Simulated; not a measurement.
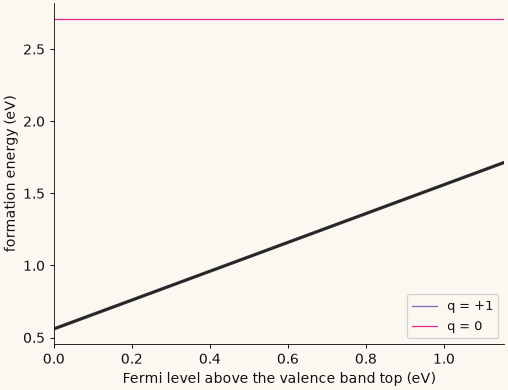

Method: charge states of a point defect in a periodic supercell, each relaxed, energies over the elements' standard states with the Fermi level at the host's valence band top, point-charge and potential alignment terms added, no band filling term, levels over that top; plane waves with PAW datasets; energies extrapolated to zero smearing. Level: PBE, allowed.

- host atoms in supercell: 32
- wave cutoff: 420 eV
- k mesh: 2×2×2
- occupations: Gaussian
- smearing width: 0.01 eV
- k shift: (0.5, 0.5, 0.5) (mesh steps)
- start displacement: 0.06 Å
- defect kind: interstitial
- added element: Cu
- defect place: (0.25, 0.25, 0.25) (fraction of the host cell vector)
- host gap: 1.155 eV
- static dielectric xx yy zz: (10.79, 10.79, 10.79)

Structure:
```
CELL_PARAMETERS angstrom
0.00000 2.86590 2.86590
2.86590 0.00000 2.86590
2.86590 2.86590 0.00000
ATOMIC_POSITIONS crystal
Zn 0.00000 0.00000 0.00000
Se 0.75000 0.75000 0.75000
```

**Figure.** Formation energy of each charge state against the Fermi level for interstitial (added Cu) in ZnSe. The thick line follows the lowest charge state; the axis spans the host's computed gap.

Charge +1 is the lowest at every Fermi level in the gap, so no transition level lies inside it. The lowest state is +1 at the valence band top, +1 at mid-gap and +1 at the conduction band bottom, 1.16 eV higher. With the Fermi level at mid-gap the formation energy is 1.1 eV against the elements' standard states.

Caveats: a crossing between the sampled k points may be missed; charged cell in a neutralising background; coarse k mesh; potential alignment in doubt; random start near the defect, other minima possible; small supercell; starting moments lost.

Wall time of the runs: PBE single point (32 atoms), 12 s on 4 threads of Intel Xeon Platinum 8488C (Sapphire Rapids); PBE relaxation (2 runs, 33 atoms), 3.8 to 20 min each on 4 threads of Arm Neoverse V2. Launch command: `dft run input.yaml --threads 4 --pin off --max-ram 10240MiB --backend cpu --events-out ev --progress --plain --runs-dir out`. The times give a sense of scale, and aren't a controlled comparison. The machines were shared with other jobs. The program was a development build.
